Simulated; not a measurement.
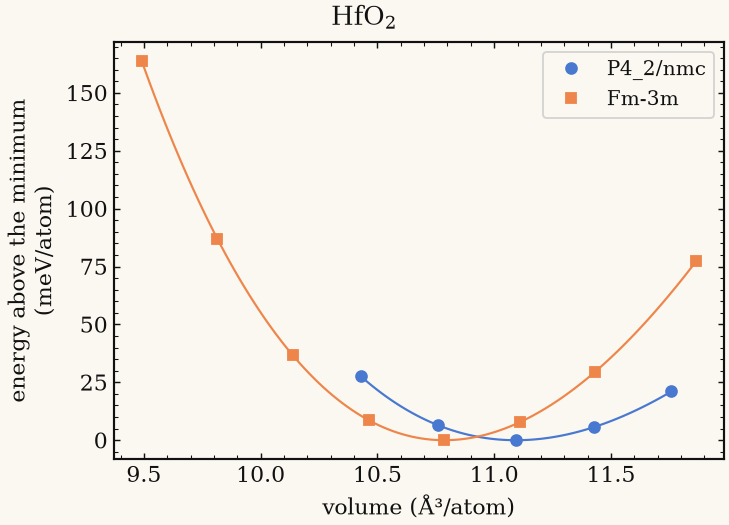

The figure shows the energy above the minimum against volume, with one curve for each structure, for HfO₂. Each energy curve has its own zero, so the curves don't rank the structures.

Calculation: third-order Birch-Murnaghan fit to density functional energies at scaled volumes of the given relaxed cell, shape and atoms relaxed at each volume (as far as symmetry leaves them free); energies count from the fitted minimum; plane waves with PAW datasets, Γ-centred k mesh. Level: r2SCAN, no spin polarisation.

- wave cutoff: 500 eV
- occupations: Gaussian
- smearing width: 0.02 eV

Settings that differ: P4_2/nmc: k mesh 6×6×6; Fm-3m: k mesh 8×8×8.

Order the curves by fitted equilibrium volume, smallest first.

Answer. Fm-3m 10.79, P4_2/nmc 11.09 Å³/atom.

Order the curves by fitted bulk modulus, smallest first.

Answer. P4_2/nmc 193, Fm-3m 271 GPa.

The computed values:

P4_2/nmc:
```csv
volume (Å³/atom),energy above the minimum (meV/atom)
10.428,27.7
10.761,6.4
11.094,0.0
11.426,5.6
11.759,21.1
```

Fm-3m:
```csv
volume (Å³/atom),energy above the minimum (meV/atom)
9.491,163.7
9.815,87.0
10.138,36.6
10.462,8.7
10.785,0.0
11.109,7.7
11.433,29.6
11.864,77.2
```

Wall-clock times, where recorded: r2SCAN single point (7 runs, 3 atoms), 1.2 to 4.5 s each; r2SCAN cell relaxation (2 runs, 3 to 6 atoms), 10 to 32 s each; r2SCAN fixed-volume relaxation (4 runs, 6 atoms), 51 to 66 s each. They ran on one thread of various AMD EPYC, Arm Neoverse and Intel Xeon processors. Each time covers all that its run computed. The hosts were shared with other jobs. The program was a development build.
